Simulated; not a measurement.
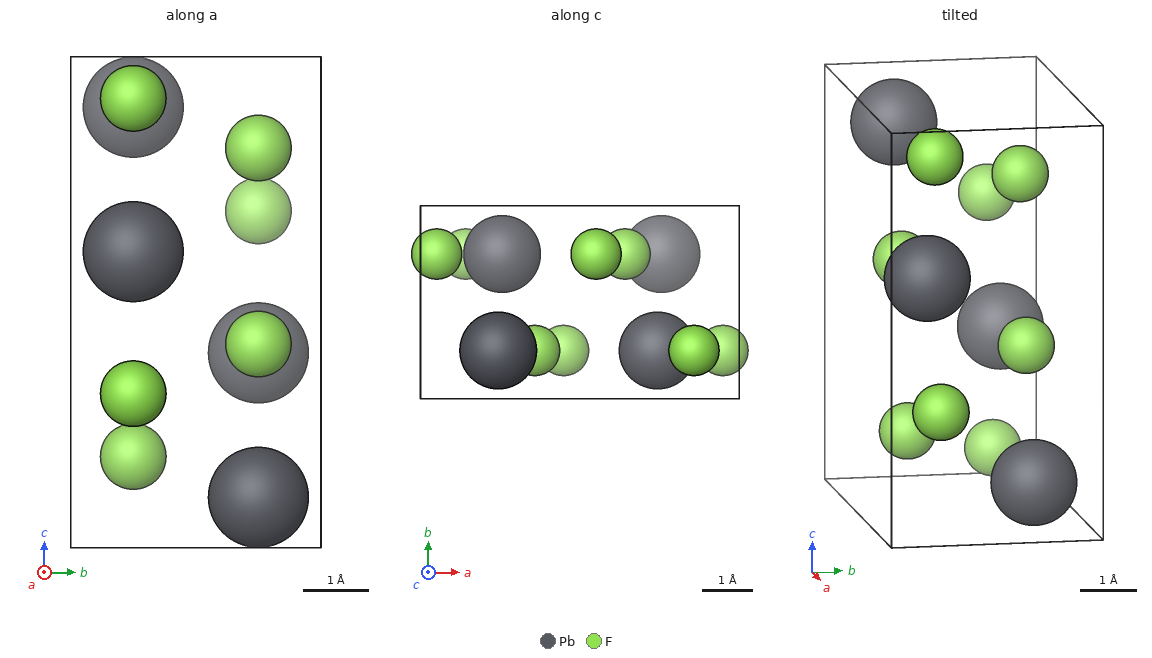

Spheres-only drawing of the structure, looking along the a axis, along the c axis and slightly off an axis. The box is the conventional unit cell; atoms on or close to its faces, edges and corners are drawn wherever they repeat.

Caption:

- The material is PbF₂.
- The lattice is primitive orthorhombic and the space group Pnma (No. 62).
- Cell content 4 Pb, 8 F; Z = 4.
- Each Pb atom is coordinated by five F at about 2.5 to 2.6 Å. F takes two kinds of site: 4c with four Pb in a distorted tetrahedral arrangement at about 2.5 Å; 4c with one Pb at about 2.6 Å.

The cell started as a structure as deposited in the Crystallography Open Database. Earlier steps of the study may have refined or changed the cell and positions. It went into a calculation with the program.

A run of the calculation behind this (12 atoms in its input) took 12 s of wall time on one thread of Intel Xeon 6975P-C (Granite Rapids). The host was shared with other jobs. The program was a development build.
